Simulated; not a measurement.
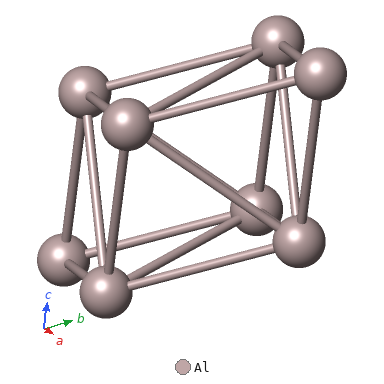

System: Al, space group Fm-3m (No. 225). The picture shows the cell.

Input of the run:
```
crystal:
  lattice:
    - [0.0, 2.0215313243, 2.0215313243]
    - [2.0215313243, 0.0, 2.0215313243]
    - [2.0215313243, 2.0215313243, 0.0]
  atoms:
    - { symbol: Al, position: [0.0, 0.0, 0.0] }
basis:
  ecutwfc: 420
kpoints:
  mp_grid: { grid: [20, 20, 20] }
hamiltonian:
  xc: pbesol
scf:
  occupations: { method: fermi_dirac, width: 0.15 }
output:
  eigenvalues: true
phonons:
  method: dfpt
  eigenvectors: true
  qmesh: [2, 2, 2]
  temperatures: { t_max: 1000, t_step: 100 }
  qpath:
    path:
      - [[0.0, 0.0, 0.0], [0.5, 0.0, 0.5], [0.625, 0.25, 0.625]]
      - [[0.375, 0.375, 0.75], [0.0, 0.0, 0.0], [0.5, 0.5, 0.5], [0.5, 0.25, 0.75], [0.5, 0.0, 0.5]]
    npoints: 8
```

Launched with:
```bash
dft run input.yaml --threads 1 --pin off --max-ram 3072MiB --backend cpu --events-out ev --progress --plain --runs-dir out
```

How it was computed, with an electronic-structure code: harmonic phonon frequencies at the irreducible points of a q mesh with atoms at rest in the given cell, q in fractions of the reciprocal cell vectors, no long-range term at q = 0, imaginary frequencies are negative, the first points where there are many; plane waves with PAW datasets. Level: PBEsol, no spin polarisation.

wave cutoff 420 eV; k mesh 20×20×20; occupations Fermi–Dirac; smearing width 0.15 eV; volume relative to the relaxed cell 1.02; phonon method linear response; q mesh 2×2×2.

Predict the phonon frequencies at several wave vectors (in fractions of the reciprocal vectors of the given cell).

No frequency is imaginary, so the structure is stable to these displacements at the wave vectors computed. The highest mode among the wave vectors computed lies at 315.0 cm⁻¹, at (0 0 −0.5).

```tsv
at	frequency (cm⁻¹)
(0 0 0)	0.0
(0 0 0)	0.0
(0 0 0)	0.0
(0 0 -0.5)	136.7
(0 0 -0.5)	136.7
(0 0 -0.5)	315.0
(0 -0.5 -0.5)	191.1
(0 -0.5 -0.5)	191.1
(0 -0.5 -0.5)	313.1
```

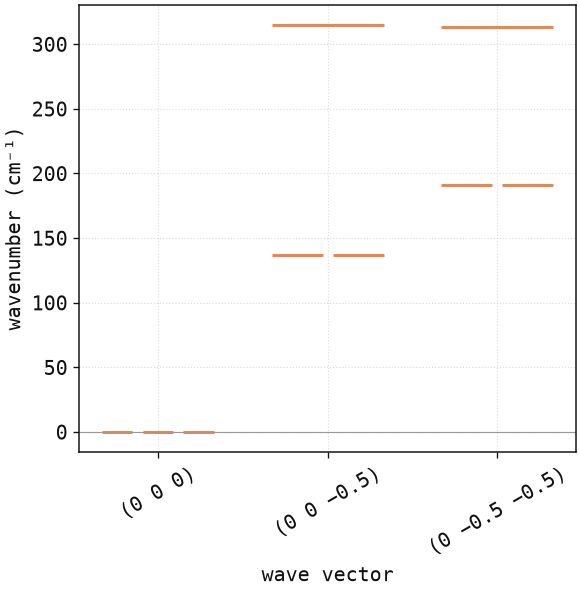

Imaginary frequencies are drawn as negative.

Keep in mind: levels loosely converged; metal sensitive to the k mesh.

Cost: the PBEsol phonon run behind this took 38 s (wall time) on one thread of Intel Xeon Platinum 8175M (Skylake/Cascade Lake), with a peak memory of 0.8 GiB. The host was shared, and the program was a development build.
